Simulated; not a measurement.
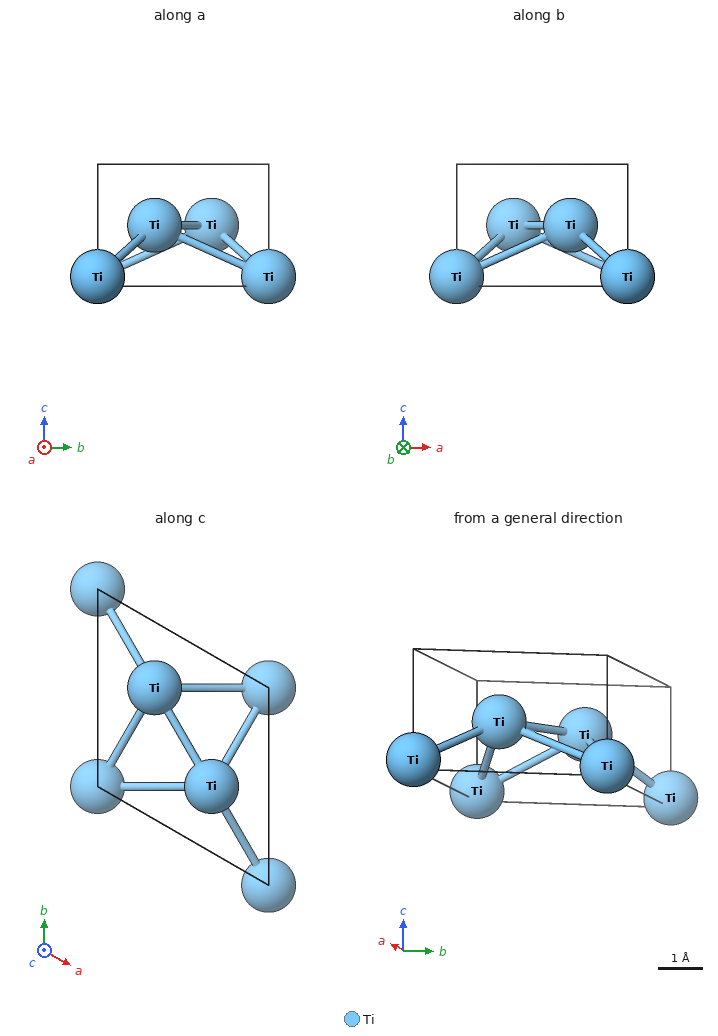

Ball-and-stick representation of a periodic structure, projected along the a axis, along the b axis, along the c axis and from a general direction. Lines trace the edges of the conventional unit cell.

Size of the cell: a = 4.567 Å, b = 4.567 Å, c = 2.826 Å, α = 90.00°, β = 90.00°, γ = 120.00°.

How many atoms does the box hold, once sharing is allowed for?

3 (titanium), counting shared atoms by their share.

What space-group symmetry does the structure have?

P6mm (No. 183), with Ti on 1a and Ti on 2b.

Does the bonding give isolated units, chains, sheets or a framework?

The bonds build a three-dimensional framework.

The structure comes from a structure listed in the Materials Project. The cell was then strained or its atoms displaced on purpose. It was run through an electronic-structure code as a DFT input.

At this level of theory the cell isn't at rest (force components up to 1.2 eV/Å), so its distances can differ from those at equilibrium, the more so the softer the solid.

Cost: the PBE single point behind this (3 atoms in its input) took 25 s on one thread (processor not recorded). Command: `dft run input.yaml --threads 1 --pin off --max-ram 1331MiB --backend cpu --events-out ev --progress --plain --runs-dir out`. The program was a development build.
